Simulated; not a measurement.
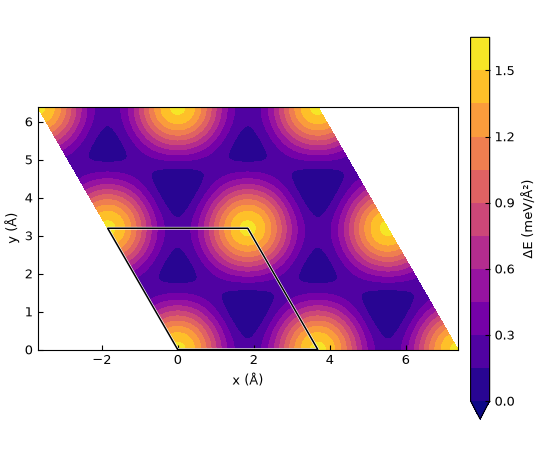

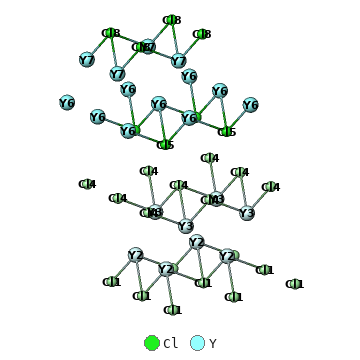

Energy landscape of a bilayer of two YCl sheets (8 atoms in the cell). 
- The upper layer of a bilayer is slid over the lower one; relaxed at each slide: nothing; the origin of the map has Cl5 above Cl4; the distance between the facing planes is held at 3.56 Å.
- Places are given modulo a cell vector. The map is drawn in real space over the plane of the slide.
- Grid: 6 × 6 points; 10 points were computed and 26 follow by symmetry.
- All energies are given in meV/Å² relative to the lowest grid point.
- At a held distance the lowest stacking need not be the one that binds best once the distance relaxes.
- Level of theory: DFT PBE+D3(BJ), scalar-relativistic, plane waves, PAW. Settings: cutoff 420 eV, k-mesh 9×9×1, gaussian smearing 0.1 eV, no spin polarisation.

In the figure: filled contours, the outline of one cell of the 2 × 2 shown. Between grid points the surface is interpolated. The second picture is the structure at the lowest point; the lower layer is drawn fainter.

**Summarise what can be read from the map.**

The lowest grid point is at (4/6, 2/6) of the cell vectors. There is a further well near (2/6, 4/6) of the cell vectors (0.07 meV/Å² above the lowest at that grid point). The highest grid point, (0/6, 0/6) of the cell vectors, lies 1.54 meV/Å² above the lowest. On the interpolated surface the easiest way out of the lowest well to the well at (2/6, 4/6) of the cell vectors passes a barrier of about 0.19 meV/Å². Facing atoms of the upper layer at the lowest point: Cl above Y of a deeper plane, the Y behind them above Cl; at the highest: Cl above Cl, the Y behind them above Y.

Grid values (meV/Å²):

| second ↓, first → | 0/6 | 1/6 | 2/6 | 3/6 | 4/6 | 5/6 |
| --- | --- | --- | --- | --- | --- | --- |
| 5/6 | 1.19 | 0.70 | 0.22 | 0.22 | 0.70 | 1.19 |
| 4/6 | 0.52 | 0.22 | 0.07 | 0.22 | 0.52 | 0.67 |
| 3/6 | 0.19 | 0.22 | 0.22 | 0.19 | 0.17 | 0.17 |
| 2/6 | 0.52 | 0.70 | 0.52 | 0.17 | 0.00 | 0.17 |
| 1/6 | 1.19 | 1.19 | 0.67 | 0.17 | 0.17 | 0.67 |
| 0/6 | 1.54 | 1.19 | 0.52 | 0.19 | 0.52 | 1.19 |

Each point was launched as `dft run input.yaml --threads 1 --pin off --max-ram 3072MiB --backend cpu --events-out ev --progress --plain --runs-dir out`. Time for the 10 points that were run: 7 min on 1 thread of Arm Neoverse V1 (shared host).
